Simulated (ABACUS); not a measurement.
**Run report: Cs, geometry relaxation (part 2 of 2)**

Continued. System: Cs (1 atom in the cell). Method: Kohn-Sham DFT of a periodic cell, WC, unnamed-code NC PBE, no spin polarisation (ABACUS 3.10.1); cutoff 680.28 eV, 5×5×5 k-mesh, fermi-dirac of 0.05 eV. The structure derives from a Materials Project entry.

Geometry of the input (Å; fractional positions):
```
-3.1285  3.1285  3.1285
3.1285  -3.1285  3.1285
3.1285  3.1285  -3.1285
Cs 0.0000  0.0000  0.0000
```

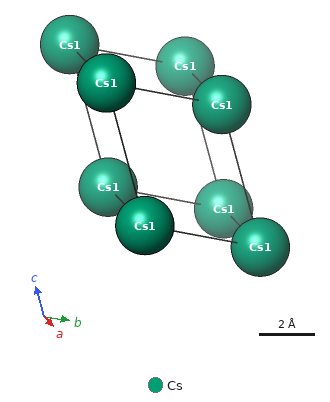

*The geometry at step 1 of the log (spheres-only view of the cell of the calculation, seen at an oblique angle; atoms are numbered from 1 in the order of the input).*

Output, continued:
```
 STATE ENERGY(eV) AND OCCUPATIONS    NSPIN == 1
[... levels at 3 further k points ...]

------------------------------------------------------------------------------------------
 TOTAL-FORCE (eV/Angstrom)
------------------------------------------------------------------------------------------
                       Cs1         0.0000000000         0.0000000000         0.0000000000
------------------------------------------------------------------------------------------

----------------------------------------------------------------
 TOTAL-STRESS (KBAR)
----------------------------------------------------------------
        -1.7445083959        -0.0000000000        -0.0000000000
        -0.0000000000        -1.7445083959         0.0000000000
         0.0000000000         0.0000000000        -1.7445083959
----------------------------------------------------------------
 TOTAL-PRESSURE: -1.744508 KBAR

 Largest gradient in force is 0.000000 eV/A.
 Threshold is 0.005000 eV/A.

 Largest gradient in stress is 1.744508 kbar.
 Threshold is 1.000000 kbar.

 Relaxation is not converged yet!
CARTESIAN COORDINATES ( UNIT =       1.889726124600 Bohr ).
    atom                   x                   y                   z     mag                  vx                  vy                  vz
tauc_Cs1            0.0000000000        0.0000000000        0.0000000000  0.0000        0.0000000000        0.0000000000        0.0000000000

                          Volume (Bohr^3) = 810.091334
                             Volume (A^3) = 120.043007

 Lattice vectors: (Cartesian coordinate: in unit of a_0)
            -3.107605           +3.107605           +3.107605
            +3.107605           -3.107605           +3.107605
            +3.107605           +3.107605           -3.107605
 Reciprocal vectors: (Cartesian coordinate: in unit of 2 pi/a_0)
            +0.000000           +0.160896           +0.160896
            +0.160896           +0.000000           +0.160896
            +0.160896           +0.160896           +0.000000

 -------------------------------------------
 STEP OF RELAXATION : 2
 -------------------------------------------

[... set-up of the moved cell ...]

 PW ALGORITHM --------------- ION=   2  ELEC=   1--------------------------------
 Notice: Threshold on eigenvalues was too large.
 hsover_error=0.090000 > DRHO=0.000022
 Origin diag ethr = 0.010000
 New diag ethr = 0.000000

 Density error is 0.000000132060
                          Error Threshold = 0.000000247880
----------------------------------------------------------
     Energy           Rydberg                 eV
----------------------------------------------------------
 E_KohnSham     -46.6425154004       -634.6039784976
 E_Harris       -46.6423336960       -634.6015062825
 E_Fermi        0.1524074161         2.0736092761
----------------------------------------------------------

 PW ALGORITHM --------------- ION=   2  ELEC=   2--------------------------------

 Density error is 0.000000007026
                          Error Threshold = 0.000000001467
----------------------------------------------------------
     Energy           Rydberg                 eV
----------------------------------------------------------
 E_KohnSham     -46.6423344446       -634.6015164688
 E_KS(sigma->0) -46.6418816668       -634.5953561095
 E_Harris       -46.6425579405       -634.6045572863
 E_band         -6.9054830253        -93.9539165869
 E_one_elec     -18.1785757420       -247.3322116164
 E_Hartree      10.1941769708        138.6988932239
 E_xc           -13.5589630772       -184.4791568216
 E_Ewald        -25.0980670404       -341.4767205361
 E_entropy(-TS) -0.0009055558        -0.0123207186
 E_descf        0.0000000000         0.0000000000
 E_exx          0.0000000000         0.0000000000
 E_Fermi        0.1524267848         2.0738728014
----------------------------------------------------------

 charge density convergence is achieved
 final etot is -634.60151646883 eV
 EFERMI = 2.07387280137 eV

 STATE ENERGY(eV) AND OCCUPATIONS    NSPIN == 1
[... levels at 3 further k points ...]

------------------------------------------------------------------------------------------
 TOTAL-FORCE (eV/Angstrom)
------------------------------------------------------------------------------------------
                       Cs1         0.0000000000         0.0000000000         0.0000000000
------------------------------------------------------------------------------------------

----------------------------------------------------------------
 TOTAL-STRESS (KBAR)
----------------------------------------------------------------
        -1.5007542251         0.0000000000         0.0000000000
         0.0000000000        -1.5007542251        -0.0000000000
        -0.0000000000        -0.0000000000        -1.5007542251
----------------------------------------------------------------
 TOTAL-PRESSURE: -1.500754 KBAR

 Largest gradient in force is 0.000000 eV/A.
 Threshold is 0.005000 eV/A.

 Largest gradient in stress is 1.500754 kbar.
 Threshold is 1.000000 kbar.

 Relaxation is not converged yet!
CARTESIAN COORDINATES ( UNIT =       1.889726124600 Bohr ).
    atom                   x                   y                   z     mag                  vx                  vy                  vz
tauc_Cs1            0.0000000000        0.0000000000        0.0000000000  0.0000        0.0000000000        0.0000000000        0.0000000000

                          Volume (Bohr^3) = 762.129784
                             Volume (A^3) = 112.935847

 Lattice vectors: (Cartesian coordinate: in unit of a_0)
            -3.045024           +3.045024           +3.045024
            +3.045024           -3.045024           +3.045024
            +3.045024           +3.045024           -3.045024
 Reciprocal vectors: (Cartesian coordinate: in unit of 2 pi/a_0)
            +0.000000           +0.164202           +0.164202
            +0.164202           +0.000000           +0.164202
            +0.164202           +0.164202           +0.000000

 -------------------------------------------
 STEP OF RELAXATION : 3
 -------------------------------------------

[... set-up of the moved cell ...]

 PW ALGORITHM --------------- ION=   3  ELEC=   1--------------------------------
 Notice: Threshold on eigenvalues was too large.
 hsover_error=0.090000 > DRHO=0.000192
 Origin diag ethr = 0.010000
 New diag ethr = 0.000002

 Density error is 0.000000562579
                          Error Threshold = 0.000002130303
----------------------------------------------------------
     Energy           Rydberg                 eV
----------------------------------------------------------
 E_KohnSham     -46.6419237245       -634.5959283342
 E_Harris       -46.6426585387       -634.6059259948
 E_Fermi        0.1712879370         2.3304919417
----------------------------------------------------------

 PW ALGORITHM --------------- ION=   3  ELEC=   2--------------------------------

 Density error is 0.000000008538
                          Error Threshold = 0.000000006251
----------------------------------------------------------
     Energy           Rydberg                 eV
----------------------------------------------------------
 E_KohnSham     -46.6426613417       -634.6059641313
 E_KS(sigma->0) -46.6422090005       -634.5998097142
 E_Harris       -46.6426066925       -634.6052205911
 E_band         -6.7178892947        -91.4015729407
 E_one_elec     -17.3316196705       -235.8087830876
 E_Hartree      9.8694327828         134.2805218743
 E_xc           -13.5656944221       -184.5707414678
 E_Ewald        -25.6138753496       -348.4946526160
 E_entropy(-TS) -0.0009046823        -0.0123088341
 E_descf        0.0000000000         0.0000000000
 E_exx          0.0000000000         0.0000000000
 E_Fermi        0.1712913865         2.3305388741
----------------------------------------------------------

 charge density convergence is achieved
 final etot is -634.60596413125 eV
 EFERMI = 2.33053887415 eV

 STATE ENERGY(eV) AND OCCUPATIONS    NSPIN == 1
 1/3 kpoint (Cartesian) = 0.00000 0.00000 0.00000 (4921 pws)
       1     -21.516767       0.016000
       2      -8.283045       0.016000
       3      -8.283045       0.016000
       4      -8.283045       0.016000
       5       0.580807       0.016000
       6       4.774219       0.000000
       7       4.774219       0.000000
       8       4.774219       0.000000
       9       5.656579       0.000000

 2/3 kpoint (Cartesian) = 0.03284 -0.03284 0.00000 (4945 pws)
       1     -21.514210       0.192000
       2      -8.335484       0.192000
       3      -8.300092       0.192000
       4      -8.283125       0.192000
       5       1.014946       0.192000
       6       4.253646       0.000000
       7       4.391677       0.000000
       8       5.216945       0.000000
       9       5.439487       0.000000

 3/3 kpoint (Cartesian) = 0.06568 -0.06568 0.00000 (4943 pws)
       1     -21.510064       0.192000
       2      -8.417124       0.192000
       3      -8.327357       0.192000
       4      -8.283276       0.192000
       5       2.014289       0.191657
       6       3.374292       0.000000
       7       3.971408       0.000000
       8       5.570613       0.000000
       9       5.900404       0.000000

------------------------------------------------------------------------------------------
 TOTAL-FORCE (eV/Angstrom)
------------------------------------------------------------------------------------------
                       Cs1         0.0000000000         0.0000000000         0.0000000000
------------------------------------------------------------------------------------------

----------------------------------------------------------------
 TOTAL-STRESS (KBAR)
----------------------------------------------------------------
        -0.5002827719        -0.0000000000        -0.0000000000
        -0.0000000000        -0.5002827719         0.0000000000
         0.0000000000         0.0000000000        -0.5002827719
----------------------------------------------------------------
 TOTAL-PRESSURE: -0.500283 KBAR

 Largest gradient in force is 0.000000 eV/A.
 Threshold is 0.005000 eV/A.

 Largest gradient in stress is 0.500283 kbar.
 Threshold is 1.000000 kbar.

 Relaxation is converged!

 --------------------------------------------
 !FINAL_ETOT_IS -634.6059641312502890 eV
 --------------------------------------------
```

Standard output:
```
Total thread number: 4,Local thread limit: 192
                              ABACUS v3.10.1

               Atomic-orbital Based Ab-initio Computation at UStc

 dft_functional readin is: wc
 dft_functional in pseudopot file is: PBE
 Please make sure this is what you need

%%%%%%%%%%%%%%%%%%%%%%%%%%%%%%%%%%%%%%%%%%%%%%%%%%%%%%%%%%%%%%%%%%%%%%%%%%%%%%%%%%%%%%%%%%%%%%%%%%%%%%%%%
 Warning: the number of valence electrons in pseudopotential > 1 for Cs: [Xe] 6s1
 Pseudopotentials with additional electrons can yield (more) accurate outcomes, but may be less efficient.
 If you're confident that your chosen pseudopotential is appropriate, you can safely ignore this warning.
%%%%%%%%%%%%%%%%%%%%%%%%%%%%%%%%%%%%%%%%%%%%%%%%%%%%%%%%%%%%%%%%%%%%%%%%%%%%%%%%%%%%%%%%%%%%%%%%%%%%%%%%%

 UNIFORM GRID DIM        : 48 * 48 * 48
 UNIFORM GRID DIM(BIG)   : 48 * 48 * 48
 ---------------------------------------------------------
 Cell relaxation calculations
 ---------------------------------------------------------
 SPIN    KPOINTS         PROCESSORS  THREADS
 1       10              4           4
 ---------------------------------------------------------
 Use plane wave basis
 ---------------------------------------------------------
 ELEMENT NATOM       XC
 Cs      1
 ---------------------------------------------------------
 Initial plane wave basis and FFT box
 ---------------------------------------------------------
 -------------------------------------------
 STEP OF RELAXATION : 1
 -------------------------------------------
 START CHARGE      : atomic
 ITER       ETOT/eV          EDIFF/eV         DRHO
 DA1     -6.34595145e+02   0.00000000e+00   2.1356e-03
 DA2     -6.34598577e+02  -3.43262701e-03   2.1494e-04
 DA3     -6.34599026e+02  -4.48288753e-04   2.9709e-05
 DA4     -6.34599073e+02  -4.73951689e-05   1.3935e-07
 DA5     -6.34599076e+02  -3.17138780e-06   5.7038e-08
 DA6     -6.34599077e+02  -2.03683950e-07   5.8749e-10
----------------------------------------------------------------
 TOTAL-STRESS (KBAR)
----------------------------------------------------------------
        -1.7445083959        -0.0000000000        -0.0000000000
        -0.0000000000        -1.7445083959         0.0000000000
         0.0000000000         0.0000000000        -1.7445083959
----------------------------------------------------------------
 TOTAL-PRESSURE: -1.744508 KBAR

 ETOT DIFF (eV)       : 0.000000
 LARGEST GRAD (eV/A)  : 0.000000
 -------------------------------------------
 STEP OF RELAXATION : 2
 -------------------------------------------
 ITER       ETOT/eV          EDIFF/eV         DRHO
 DA1     -6.34603978e+02   0.00000000e+00   1.3206e-07
 DA2     -6.34601516e+02   2.46202876e-03   7.0262e-09
----------------------------------------------------------------
 TOTAL-STRESS (KBAR)
----------------------------------------------------------------
        -1.5007542251         0.0000000000         0.0000000000
         0.0000000000        -1.5007542251        -0.0000000000
        -0.0000000000        -0.0000000000        -1.5007542251
----------------------------------------------------------------
 TOTAL-PRESSURE: -1.500754 KBAR

 ETOT DIFF (eV)       : -0.002440
 LARGEST GRAD (eV/A)  : 0.000000
 -------------------------------------------
 STEP OF RELAXATION : 3
 -------------------------------------------
 ITER       ETOT/eV          EDIFF/eV         DRHO
 DA1     -6.34595928e+02   0.00000000e+00   5.6258e-07
 DA2     -6.34605964e+02  -1.00357970e-02   8.5377e-09
----------------------------------------------------------------
 TOTAL-STRESS (KBAR)
----------------------------------------------------------------
        -0.5002827719        -0.0000000000        -0.0000000000
        -0.0000000000        -0.5002827719         0.0000000000
         0.0000000000         0.0000000000        -0.5002827719
----------------------------------------------------------------
 TOTAL-PRESSURE: -0.500283 KBAR

 ETOT DIFF (eV)       : -0.004448
 LARGEST GRAD (eV/A)  : 0.000000
```

Trajectory as extended XYZ (Å, eV, eV/Å), 3 frames, from step=0 to step=2:
```
1
Lattice="-3.1285 3.1285 3.1285 3.1285 -3.1285 3.1285 3.1285 3.1285 -3.1285" Properties=species:S:1:pos:R:3:forces:R:3 step=0 energy=-634.59908 pressure_GPa=-0.17
Cs    0.0000    0.0000    0.0000    0.0000   0.0000   0.0000
1
Lattice="-3.1076 3.1076 3.1076 3.1076 -3.1076 3.1076 3.1076 3.1076 -3.1076" Properties=species:S:1:pos:R:3:forces:R:3 step=1 energy=-634.60152 pressure_GPa=-0.15
Cs    0.0000    0.0000    0.0000    0.0000   0.0000   0.0000
1
Lattice="-3.0450 3.0450 3.0450 3.0450 -3.0450 3.0450 3.0450 3.0450 -3.0450" Properties=species:S:1:pos:R:3:forces:R:3 step=2 energy=-634.60596 pressure_GPa=-0.05
Cs    0.0000    0.0000    0.0000    0.0000   0.0000   0.0000
```

Summary:

```tsv
quantity	value
outcome	converged
space group (tolerance 0.01 Å)	Im-3m (229)
electrons treated	9
free energy	−634.6060 eV
Fermi energy	2.331 eV
gap on the k-point mesh	none (metallic)
pressure	−0.05 GPa
final volume	112.94 Å³
largest force (length of the vector) at the end	under 0.001 eV/Å
final cell	a = 5.274 Å, b = 5.274 Å, c = 5.274 Å, α = 109.47°, β = 109.47°, γ = 109.47°
hardware	4 threads of Intel Xeon (Granite Rapids), 16 GiB of memory available, shared host
```
